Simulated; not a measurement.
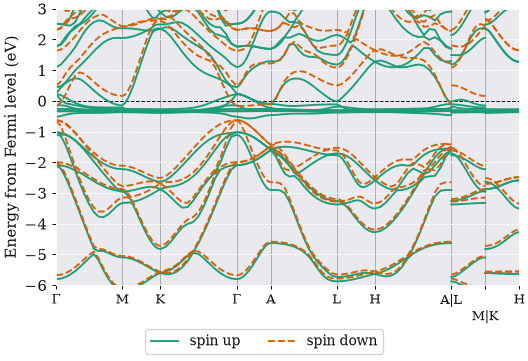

Describe the figure.

Band structure of EuZn₂As₂, space group P-3m1, 5 atoms in the cell (a = 4.207 Å, c = 7.088 Å (hexagonal axes)). revPBE, built-in PAW, collinear spin, ferromagnetic start, no spin-orbit coupling, 7×7×4 k mesh, 420 eV cutoff, Fermi-Dirac smearing of 0.05 eV. Energies are counted from the Fermi level.

A metal: 3 spin-up and 1 spin-down bands cross the Fermi level along this path. At Γ the nearest levels lie 0.15 eV below and 0.22 eV above the Fermi level. 5 bands within 1.5 eV of the Fermi level are narrower than 0.3 eV along the path; they lie between −0.6 and −0.1 eV and signal localised states.

The run ends ferromagnetic, with 6.96 μB a cell. Without U or exact exchange the open f shell lies at the Fermi level, which spoils levels, moments and volumes. Spin-orbit coupling is left out, which matters for Eu and As. The magnetic state is the one that this start led to; another may lie lower. The PAW data sets were made with another functional. The cell is a database's computed one.

Time and hardware: the revPBE band structure behind this (5 atoms in its input) took 46 s of wall time on 2 threads of Arm Neoverse V1, with a peak memory of 0.81 GiB. The host was shared, so the time is rough. The program was a development build.
